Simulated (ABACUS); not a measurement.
**Energy of CdF2 along an even scaling of the cell**

System: CdF2 (Fm-3m, 3 atoms in the cell).
Method: Kohn-Sham DFT of a periodic cell, PBEsol, PseudoDojo NC SR 0.4.1 PBEsol standard, no spin polarisation (ABACUS 3.10.1).

The 7 runs differ only in the geometry, by an even scaling of the cell at fixed fractional positions. The structure derives from an entry of the Crystallography Open Database.

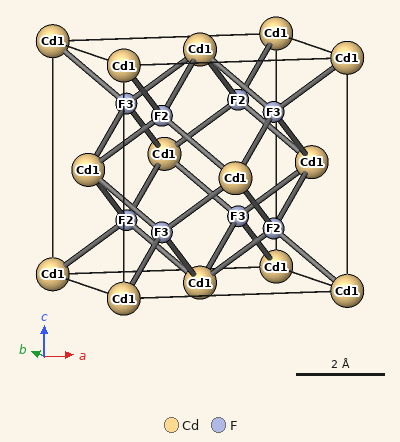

Figure 1. The structure of run 4 (ball-and-stick view of the cell 4 times as large as that of the calculation, set on its symmetry axes, seen slightly off an axis; atoms are numbered from 1 in the order of the input). An atom can appear more than once, as a periodic image.

## Input file of run 4
```
INPUT_PARAMETERS
suffix              CdF2
calculation         scf
basis_type          pw
pseudo_dir          ./
symmetry            1
dft_functional      pbesol
ecutwfc             103
pseudo_rcut         7
nspin               1
nbands              21
ks_solver           dav
smearing_method     fd
smearing_sigma      0.00367493
scf_thr             1e-08
scf_nmax            100
mixing_type         broyden
mixing_beta         0.7
cal_force           1
cal_stress          1
kpar                4
```

## File STRU of run 4
```
ATOMIC_SPECIES
Cd 112.4140 Cd.upf
F 18.9984 F.upf

LATTICE_CONSTANT
1.8897261246

LATTICE_VECTORS
0.0000000000 2.6940000000 2.6940000000
2.6940000000 0.0000000000 2.6940000000
2.6940000000 2.6940000000 0.0000000000

ATOMIC_POSITIONS
Direct

Cd
0.0
1
0.0000000000 0.0000000000 0.0000000000 1 1 1

F
0.0
2
0.7500000000 0.7500000000 0.7500000000 1 1 1
0.2500000000 0.2500000000 0.2500000000 1 1 1
```

## File KPT of run 4
```
K_POINTS
0
Gamma
9 9 9 0 0 0
```

Command:
```bash
OMP_NUM_THREADS=1 mpirun -np 4 abacus > log
```

Run 3 differs from it as follows:
```diff
-0.0000000000 2.6940000000 2.6940000000
-2.6940000000 0.0000000000 2.6940000000
-2.6940000000 2.6940000000 0.0000000000
+0.0000000000 2.6759189183 2.6759189183
+2.6759189183 0.0000000000 2.6759189183
+2.6759189183 2.6759189183 0.0000000000
```

## Results, with one run withheld

```csv
run,volume per atom (Å³),"free energy per atom, from the lowest run given (meV)",pressure (GPa),gap on the mesh (eV)
1,12.253,16.17,7.31,3.20
2,12.513,6.54,4.42,3.13
3,12.774,?,?,?
4,13.035,0.00,−0.36,2.98
5,13.295,2.17,−2.40,2.91
6,13.556,7.44,−4.15,2.85
7,13.817,15.46,−5.75,2.78
```

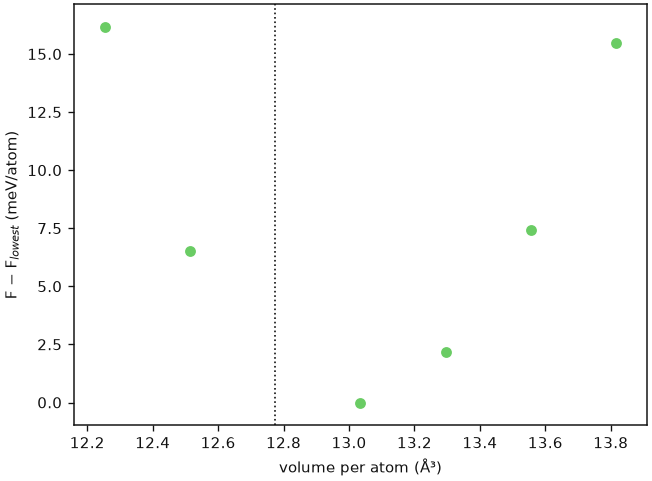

Figure 2. Free energy per atom of the runs given; the dotted line marks run 3.

Fit the runs given and predict run 3.

A cubic polynomial in V^(−2/3) (the Birch–Murnaghan form), fitted to the 6 runs given, misses them by under 0.01 meV per atom. With x = V^(−2/3) − 0.18033 Å⁻², it reads F = 0.059147 − 343.23 x + 3.0101e+05 x² + 8.0613e+05 x³ (meV per atom). At run 3 it gives 1.30 meV per atom, and the run itself gives 1.31. The slope of the fit gives a pressure −dF/dV of 1.96 GPa there, and the run prints 1.91 GPa. The fit has its minimum at 12.997 Å³ per atom, where V d²F/dV² gives 108 GPa: the bulk modulus at this level, since symmetry fixes the shape and the positions. The gap on the mesh goes, without turning, from 3.20 eV in run 1 to 2.78 eV in run 7; run 3 has 3.05 eV. These are gaps of this functional on this mesh, which can miss the band edges; they aren't the measured gap.

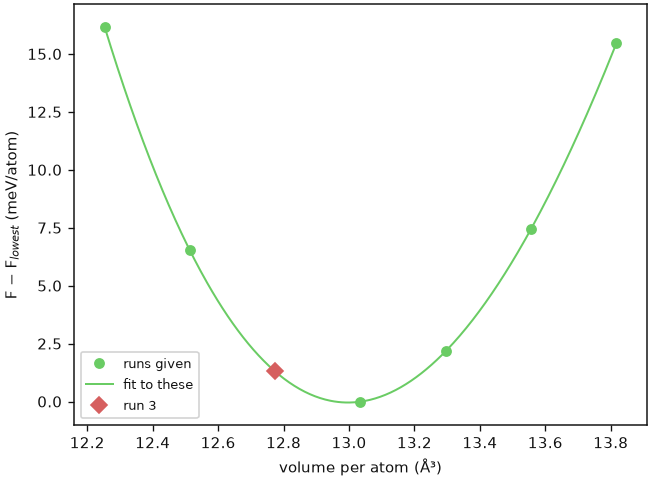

Figure 3. The fit and the withheld run.

## Some lines of the output (run 3)
```
[...]
 E_Fermi        0.5242559324         7.1328678904
 E_Fermi        0.6588177473         8.9636753071
 E_Fermi        0.5969644072         8.1221174413
 E_Fermi        0.5996092703         8.1581026493
 E_Fermi        0.5994052986         8.1553274728
 E_Fermi        0.6000649151         8.1643020158
 E_Fermi        0.6000431936         8.1640064796
 E_Fermi        0.6000879553         8.1646154929
 E_KS(sigma->0) -448.7879306614      -6106.0730506236
 E_Fermi        0.6000821739         8.1645368326
 final etot is -6106.0730506 eV
 EFERMI = 8.1645368326 eV
 TOTAL-PRESSURE: 19.104167 KBAR
 !FINAL_ETOT_IS -6106.0730506236486690 eV
```

Timing: 7 timed runs behind this (PBEsol equation of state; inputs of 3 atoms) needed 18 to 21 s of wall time each (median 19 s), on 4 MPI ranks of Intel Xeon Platinum 8259CL (Skylake/Cascade Lake). The hosts were shared, so the times are rough.
